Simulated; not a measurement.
Single-point calculation, with input and output: Ga2Se3

- system: Ga2Se3 (Cc, 10 atoms in the cell)
- method: DFT PBE, scalar-relativistic, plane waves, PAW, no spin polarisation

The structure derives from an entry of the Crystallography Open Database. Figures and captions count atoms from 1; the log counts them from 0 in places.

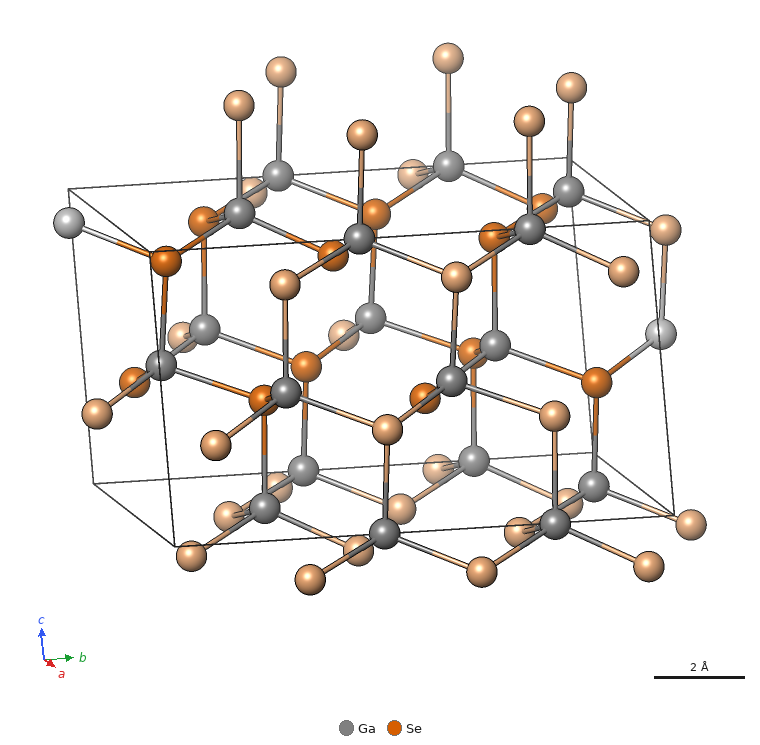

Fig. 1: The structure as given in the input (ball-and-stick view of the cell 2 times as large as that of the calculation, set on its symmetry axes, seen slightly off an axis; neighbours outside the cell are drawn fainter). Near neighbours in the crystal (not all of them lie inside the picture): Ga has 4 Se at 2.32 to 2.48 Å; Se has 3 Ga at 2.42 to 2.48 Å; Se has 2 Ga at 2.32 to 2.34 Å.

Input:
```yaml
crystal:
  lattice:
    - [3.33, -5.825, 0.0]
    - [3.33, 5.825, 0.0]
    - [-2.07131, 0.0, 6.32971]
  atoms:
    - { symbol: Ga, position: [0.2131, 0.7267, 0.9967] }
    - { symbol: Ga, position: [0.7267, 0.2131, 0.4967] }
    - { symbol: Ga, position: [0.5798, 0.4202, 0.0] }
    - { symbol: Ga, position: [0.4202, 0.5798, 0.5] }
    - { symbol: Se, position: [0.6161, 0.1017, 0.1073] }
    - { symbol: Se, position: [0.1017, 0.6161, 0.6073] }
    - { symbol: Se, position: [0.2504, 0.414, 0.1116] }
    - { symbol: Se, position: [0.414, 0.2504, 0.6116] }
    - { symbol: Se, position: [0.9481, 0.7895, 0.1368] }
    - { symbol: Se, position: [0.7895, 0.9481, 0.6368] }
basis:
  ecutwfc: 420
kpoints:
  mp_grid: { grid: [4, 4, 4] }
hamiltonian:
  xc: pbe
scf:
  occupations: { method: gaussian, width: 0.1 }
output:
  forces: true
  stress: true
  eigenvalues: true
```

Hardware: 2 threads of Arm Neoverse V1, 24 GiB of memory available, shared host.

Launched with:
```bash
dft run input.yaml --threads 2 --pin off --max-ram 5120MiB --backend cpu --events-out ev --progress --plain --runs-dir out
```

What the program printed:
```
Engine: dft, aarch64-unknown-linux-gnu
Pseudopotentials: kind: paw
Pseudopotential: Ga, paw, valence charge 13, recommended cutoff 420 eV (normal), Ga.paw
Pseudopotential: Se, paw, valence charge 16, recommended cutoff 420 eV (normal), Se.paw
Functional definition: PBE
  parameter kappa = 0.804
  parameter beta = 0.06672455060314922
  exchange = pbe_x(kappa = kappa, mu = beta*pi^2/3)
  correlation = pbe_c(beta = beta)
Crystal: 10 atoms, lattice volume = 245.558 Å³
Basis set: ecut = 420 eV, 4803 PW (Γ), exchange–correlation on 90×90×90 points (8 copies of the dense FFT grid, shifted against one another)
Bands: 89, of which v1, the nominal top of the filled ones, is band 74 counted from 1 (73 counted from 0)
Symmetry: 2 space group operations
Space group: Cc (ITA 9), of the structure as read, at distance tolerance 6.3e-5 Å
k-points: 24 of 64 (time reversal used)
Non-local potential: Ga, projectors of the file, l = 0: 2, l = 1: 2, l = 2: 3, l = 3: 1
Non-local potential: Se, projectors of the file, l = 0: 2, l = 1: 2, l = 2: 3, l = 3: 1
PAW form: soft (Blöchl's): semilocal exchange-correlation on the pseudo side does not see the compensation charge
PAW one-centre angular grid: Ga, 590 points (default); XC on 64 Gauss nodes
PAW one-centre angular grid: Se, 590 points (default); XC on 64 Gauss nodes
Initial density: superposition of atomic densities (neutral atoms: chi_scale 0, normalization atom), corrected by the library's trained network
Initial wavefunctions: pseudopotential atomic-orbital guess
Functional: x = pbe(κ = 0.804, μ = 0.2195149727645171), c = pbe(β = 0.06672455060314922)
SCF iter   1: F=—  HF=-47952.285767 eV  |F-HF|=—  |Δ(HF+E_count)|=         —  Δρ=8.66e-4  dr2=1.80e-3  ethr=1.77e-3  ⟨swp⟩=5.8  Hψ=7697  notcnv=0  defer=6
preconditioner: auto → Resta (q_TF=auto, 2.508 Å⁻¹)  ε∞=3.4  [insulator: Δε(μ)=1.193 eV  Ē_g=14.291 eV  σ=0.100 eV  W_gap=1.00  n_scr=64 (ndim 8)  ℏωp=22.2 eV  f_vac=0.076  D(μ)=0.00/eV (n_scr^D=0)  ε∞_Penn≈3.4]
SCF iter   2: F=—  HF=-47952.282506 eV  |F-HF|=—  |Δ(HF+E_count)|=   3.26e-3  Δρ=7.10e-4  dr2=7.44e-4  ethr=1.22e-6  ⟨swp⟩=2.0  Hψ=3768  notcnv=0  defer=11
SCF iter   3: F=—  HF=-47952.282426 eV  |F-HF|=—  |Δ(HF+E_count)|=   7.95e-5  Δρ=3.25e-4  dr2=1.99e-4  ethr=5.03e-7  ⟨swp⟩=2.0  Hψ=2615  notcnv=0
automatic band count: iteration 3 solves 86 bands in place of 89: the levels show a gap, and the empty bands left out lie too high to hold charge; the band table lists the bands solved (type scf.n_extra_bands for more)
SCF iter   4: F=—  HF=-47952.282608 eV  |F-HF|=—  |Δ(HF+E_count)|=   1.82e-4  Δρ=1.03e-4  dr2=2.09e-5  ethr=1.34e-7  ⟨swp⟩=2.0  Hψ=3191  notcnv=0
SCF iter   5: F=—  HF=-47952.282563 eV  |F-HF|=—  |Δ(HF+E_count)|=   4.47e-5  Δρ=4.89e-5  dr2=4.62e-6  ethr=1.41e-8  ⟨swp⟩=2.0  Hψ=3479  notcnv=0
SCF iter   6: F=—  HF=-47952.282564 eV  |F-HF|=—  |Δ(HF+E_count)|=   1.39e-6  Δρ=1.43e-5  dr2=5.34e-7  ethr=3.12e-9  ⟨swp⟩=2.0  Hψ=2951  notcnv=0
SCF iter   7: F=-47952.282565 eV  HF=-47952.282565 eV  |F-HF|=2.11e-8  |Δ(HF+E_count)|=   3.39e-7  Δρ=4.57e-6  dr2=4.50e-8  ethr=6.76e-11  ⟨swp⟩=6.3  Hψ=9201  notcnv=0
SCF 1 converged in 7 iterations: F = -47952.282565 eV  dr2 = 4.50e-8
  greatest PAW one-centre occupation: 1.000 electrons in one spin orbital (limit 2), on the Se atom at site 9 (counted from 0), in its partial waves of l = 2
```

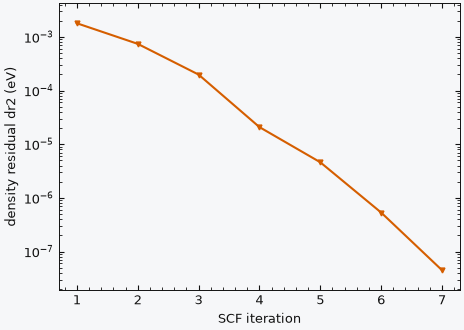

Fig. 2: Convergence of the self-consistent field: density residual dr2 against the SCF iteration. The residual falls at every step.

```
SCF converged after 7 iterations
Free energy (F): -47952.282565 eV
Harris-Foulkes:  -47952.282565 eV  (|F-HF|=2.11e-8)
Internal energy: -47952.282565 eV  (E = F + TS)
E sigma→0 (E₀):  -47952.282565 eV
Fermi energy:    7.652579 eV
--- Per-component energies (eV) ---
  E_band       = -2649.608242
  E_kinetic    = 1174.017531
  E_local      = -23676.396834  (includes V_loc(G=0)·N_el)
  E_nonlocal   = -1870.774983
  E_hartree    = 11441.403896
  E_xc         = -900.647635
  E_vxc        = -819.774103  (∫ρ·V_xc dr)
  E_paw        = -19428.043815  (= ΣΔE_a)
  E_vpaw       = -339.472530  (= ΣTr[D̂ρ^β])
  E_aug_tail   = -0.003940  (compensation charges beyond the density's cutoff)
  E_ewald      = -14691.836785
  E_smearing   = -0.000000  (= −TS)
  E_closure    = -0.000000  (closes the sum)
  Σ components = -47952.282565   (vs F -47952.282565, Δ=0.00e0)
--- Forces (eV/Å), atoms counted from 1 ---
  atom   1  Ga     0.18403870    -0.30912196    -0.17535157
  atom   2  Ga     0.18403870     0.30912196    -0.17535157
  atom   3  Ga     0.00678044    -0.21404501    -0.13753403
  atom   4  Ga     0.00678044     0.21404501    -0.13753403
  atom   5  Se     0.02856890    -0.13256251    -0.04335146
  atom   6  Se     0.02856890     0.13256251    -0.04335146
  atom   7  Se    -0.23252790     0.03241994     0.10013088
  atom   8  Se    -0.23252790    -0.03241994     0.10013088
  atom   9  Se     0.01313040     0.40827453     0.25607392
  atom  10  Se     0.01313040    -0.40827453     0.25607392
  max |Σ_I F_I| component: 6.45e-5 eV/Å
--- Stress (GPa, compression-positive) ---
        3.100884       0.000000      -0.341925
        0.000000       3.861545       0.000000
       -0.341925       0.000000       2.153338
  P = ⅓ Tr σ = 3.0386 GPa (30.386 kbar)
--- Band table (eV; the first three rows and the last of 24) ---
  k-point 0: bands = ["-40.4879", "-40.4877", "-40.4871", "-40.4870", "-40.4216", "-40.4216", "-40.4162", "-40.4161", "-40.4156", "-40.4155", "-40.4150", "-40.4147", "-40.3956", "-40.3955", "-40.3401", "-40.3401", "-40.3381", "-40.3381", "-40.3142", "-40.3141", "-39.7685", "-39.7685", "-39.7645", "-39.7645", "-39.6426", "-39.6425", "-39.6025", "-39.6025", "-39.5775", "-39.5775", "-8.0492", "-8.0146", "-8.0100", "-7.9983", "-7.9564", "-7.8383", "-7.8296", "-7.8249", "-7.8231", "-7.8162", "-7.7959", "-7.7955", "-7.7752", "-7.7678", "-7.7620", "-7.7593", "-7.7526", "-7.7444", "-7.7417", "-7.7361", "-6.9989", "-5.5865", "-5.3951", "-5.3602", "-4.8829", "-4.8048", "0.2650", "0.2808", "0.3220", "2.3247", "2.8228", "2.9729", "3.0276", "3.5398", "3.8075", "4.3356", "4.4864", "4.8656", "5.3979", "5.9732", "6.0698", "6.5418", "6.8643", "7.0535", "8.2517", "8.8243", "9.5904", "10.0487", "11.4689", "11.5871", "11.6282", "11.8933", "11.9660", "12.3740", "12.5109", "12.7196"]
  k-point 1: bands = ["-40.4879", "-40.4877", "-40.4871", "-40.4870", "-40.4216", "-40.4216", "-40.4162", "-40.4161", "-40.4156", "-40.4155", "-40.4150", "-40.4148", "-40.3956", "-40.3955", "-40.3401", "-40.3401", "-40.3381", "-40.3381", "-40.3142", "-40.3141", "-39.7685", "-39.7685", "-39.7645", "-39.7645", "-39.6425", "-39.6425", "-39.6025", "-39.6025", "-39.5775", "-39.5775", "-8.0402", "-8.0171", "-8.0089", "-7.9998", "-7.9506", "-7.8685", "-7.8283", "-7.8282", "-7.8228", "-7.8171", "-7.7960", "-7.7956", "-7.7748", "-7.7695", "-7.7608", "-7.7576", "-7.7529", "-7.7462", "-7.7418", "-7.7374", "-6.8204", "-5.8485", "-5.3890", "-5.3665", "-4.8618", "-4.8128", "0.2508", "0.2591", "0.7878", "2.2857", "2.7042", "3.0702", "3.2103", "3.3089", "3.8424", "4.2522", "4.4220", "4.9130", "5.4219", "5.7485", "6.0398", "6.2133", "6.6519", "6.7906", "8.9919", "9.0386", "9.7605", "10.0514", "11.0628", "11.4161", "11.6098", "12.0962", "12.2764", "12.4952", "12.6430", "12.8897"]
  k-point 2: bands = ["-40.4878", "-40.4878", "-40.4870", "-40.4870", "-40.4216", "-40.4216", "-40.4161", "-40.4161", "-40.4155", "-40.4155", "-40.4149", "-40.4149", "-40.3956", "-40.3956", "-40.3401", "-40.3401", "-40.3381", "-40.3381", "-40.3141", "-40.3141", "-39.7685", "-39.7685", "-39.7645", "-39.7645", "-39.6425", "-39.6425", "-39.6025", "-39.6025", "-39.5775", "-39.5775", "-8.0253", "-8.0253", "-8.0042", "-8.0042", "-7.9231", "-7.9231", "-7.8270", "-7.8270", "-7.8203", "-7.8203", "-7.7955", "-7.7955", "-7.7727", "-7.7727", "-7.7582", "-7.7582", "-7.7501", "-7.7501", "-7.7402", "-7.7402", "-6.3733", "-6.3733", "-5.3767", "-5.3767", "-4.8334", "-4.8334", "0.2361", "0.2361", "1.7413", "1.7413", "2.8737", "2.8737", "3.2878", "3.2878", "4.0298", "4.0298", "4.4502", "4.4502", "5.5114", "5.5114", "6.1135", "6.1135", "6.6464", "6.6464", "9.2386", "9.2386", "9.8456", "9.8456", "11.3860", "11.3860", "11.9832", "11.9832", "12.5380", "12.5380", "12.7406", "12.7406"]
  k-point 23: bands = ["-40.4878", "-40.4878", "-40.4870", "-40.4870", "-40.4216", "-40.4216", "-40.4161", "-40.4161", "-40.4155", "-40.4155", "-40.4149", "-40.4149", "-40.3956", "-40.3956", "-40.3401", "-40.3401", "-40.3381", "-40.3381", "-40.3141", "-40.3141", "-39.7685", "-39.7685", "-39.7645", "-39.7645", "-39.6425", "-39.6425", "-39.6025", "-39.6025", "-39.5775", "-39.5775", "-8.0245", "-8.0245", "-8.0032", "-8.0032", "-7.9365", "-7.9365", "-7.8212", "-7.8212", "-7.8111", "-7.8111", "-7.8010", "-7.8010", "-7.7749", "-7.7749", "-7.7632", "-7.7632", "-7.7456", "-7.7456", "-7.7390", "-7.7390", "-5.9311", "-5.9311", "-5.8131", "-5.8131", "-4.9979", "-4.9979", "0.6990", "0.6990", "1.2792", "1.2792", "3.2381", "3.2381", "4.0179", "4.0179", "4.2958", "4.2958", "4.6310", "4.6310", "5.0469", "5.0469", "5.3150", "5.3150", "6.2175", "6.2175", "9.7350", "9.7350", "9.8965", "9.8965", "10.8267", "10.8267", "11.2186", "11.2186", "12.0442", "12.0442", "12.9078", "12.9078"]
```

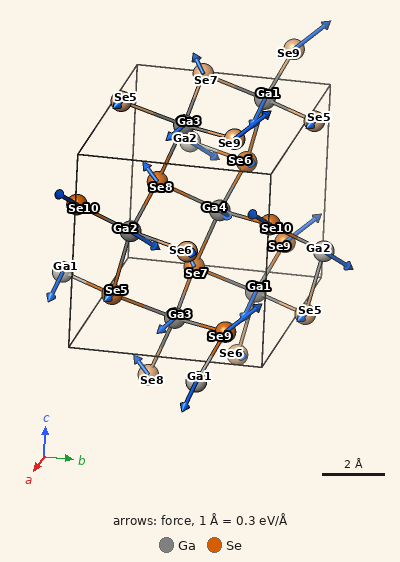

Fig. 3: Forces on the atoms as blue arrows (ball-and-stick view of the cell of the calculation, seen at an oblique angle; neighbours outside the cell are drawn fainter; atoms are numbered from 1 in the order of the input). The largest act on Se9, Se10 (0.48 eV/Å); Ga1, Ga2 (0.40 eV/Å); Se7, Se8 (0.26 eV/Å); Ga3, Ga4 (0.25 eV/Å). The geometry is not a stationary point of this energy.

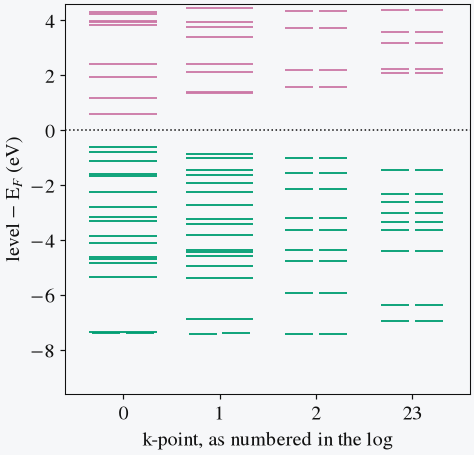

Fig. 4: Kohn–Sham levels near the Fermi level (dotted) at the few k-points that the log prints; levels within 0.02 eV of each other stand side by side. Among these points the highest filled and lowest empty levels are 1.20 eV apart, which is the gap on the mesh.

Results in brief:

```json
{"quantity": "outcome", "value": "converged"}
{"quantity": "space group (tolerance 0.01 Å)", "value": "Cc (9)"}
{"quantity": "electrons treated", "value": "148"}
{"quantity": "free energy", "value": "−47952.2826 eV"}
{"quantity": "Fermi energy", "value": "7.653 eV"}
{"quantity": "gap on the k-point mesh", "value": "1.20 eV"}
{"quantity": "pressure", "value": "3.04 GPa"}
{"quantity": "largest force (length of the vector)", "value": "0.482 eV/Å"}
{"quantity": "wall time", "value": "22 s (CPU time 44 s)"}
{"quantity": "peak memory", "value": "0.72 GiB"}
```
